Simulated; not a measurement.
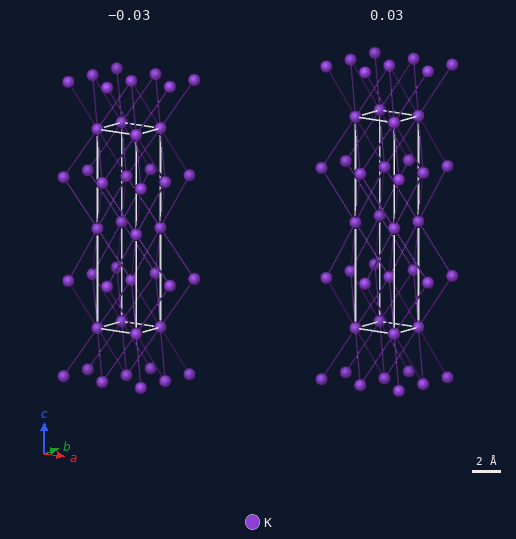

Crystalline K (set up in P6_3/mmc), under strain along c alone (the other axes held, atoms fixed by symmetry), with energies (extrapolated to zero smearing) counted from the relaxed crystal, which is the row at zero. The picture shows the first and the last member. A ball-and-stick model of the cell of the calculation, seen slightly off an axis.

Computed with an electronic-structure code: DFT PBE+D3(BJ), scalar-relativistic, plane waves, PAW. Set-up: plane-wave cutoff 420 eV; k-point mesh 12 × 12 × 4; occupations gaussian; smearing width 0.1 eV; no spin polarisation.

```tsv
strain	energy (meV/atom)	a (Å)	c (Å)
−0.03	1.36	4.615	14.562
−0.02	0.52	4.615	14.712
−0.01	?	?	?
0.0	0.00	4.615	15.012
0.01	0.29	4.615	15.162
0.02	0.94	4.615	15.312
0.03	1.91	4.615	15.463
```

Question: Fill in the missing row.

Answer: A parabola through three neighbouring rows (−0.03, −0.02, 0.0) gives, with Lagrange weights, (−0.3333)(1.36) + (1.0000)(0.52) + (0.3333)(0.00) = 0.07 meV/atom. The calculation gives 0.07 meV/atom (a = 4.615 Å, c = 14.862 Å). The estimate is right to the digits shown. From the first member to the last: K–K 4.511 → 4.695 Å.

The whole series:

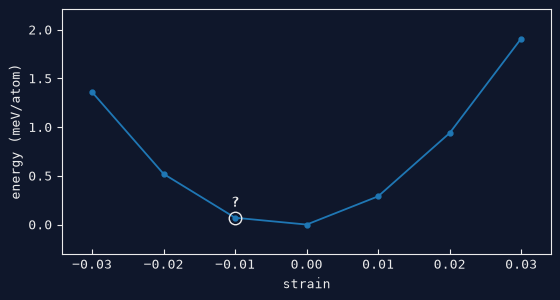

Run times: 7 of the runs behind this (PBE+D3(BJ) single point; inputs of 4 atoms) needed 12 to 19 s of wall time each (median 13 s), on one thread of AMD EPYC 7R43 (Zen 3). Launch command: `dft run input.yaml --threads 1 --pin off --max-ram 2560MiB --backend cpu --events-out ev --progress --plain --runs-dir out`. The hosts were shared, so the times are rough. The program was a development build.
